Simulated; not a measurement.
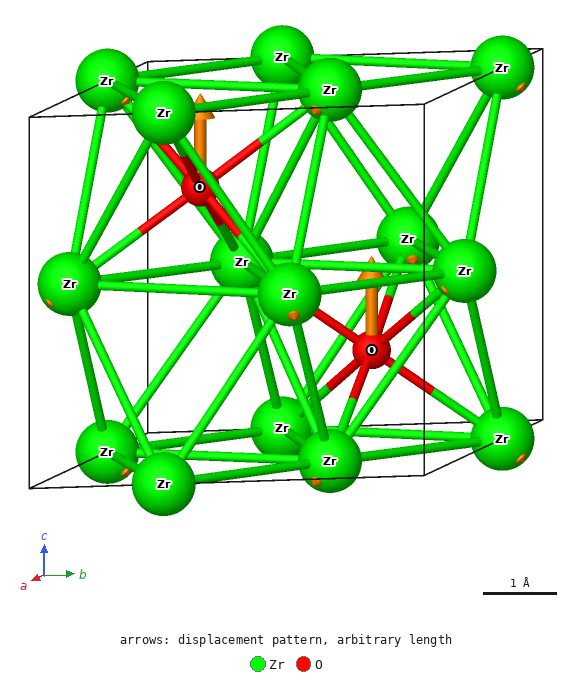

Lattice vibrations of solid Zr₃O, space group P6₃22 (No. 182), at the zone centre. The optical levels lie at 100 (×2), 156 (×2), 165 (×2), 170, 181 (×2), 182 (×2), 192, 202, 205, 264, 418 (×2), 438, 440, 444 (×2) cm⁻¹. One mode is drawn. The orange arrows are the displacements of the atoms (eigenvector over the root of the mass), of arbitrary overall length and sign. Style: ball-and-stick. Shown: the cell of the calculation, slightly off an axis.

Level of theory: DFT PBEsol, scalar-relativistic, plane waves, PAW. Settings: plane-wave cutoff 420 eV; k-point mesh 6 × 6 × 8; occupations fermi dirac; smearing width 0.15 eV; no spin polarisation.

The frequencies depend somewhat on the k-mesh and the smearing.

Q: To which level does it belong?

A: The level at 440 cm⁻¹. This is the A₂ mode, optical level 13 of 14, counted from below, infrared-active by symmetry. The kinetic energy is shared as O 89 %, Zr 11 %. In this calculation the crystal has no gap, so free carriers would screen its infrared response.

Timing: the PBEsol phonon run behind this took 5.9 min on 4 threads of Intel Xeon 6975P-C (Granite Rapids), with a peak memory of 3.1 GiB. The command was `dft run input.yaml --threads 4 --pin off --max-ram 12288MiB --backend cpu --events-out ev --progress --plain --runs-dir out`. The host was shared, and the program was a development build.
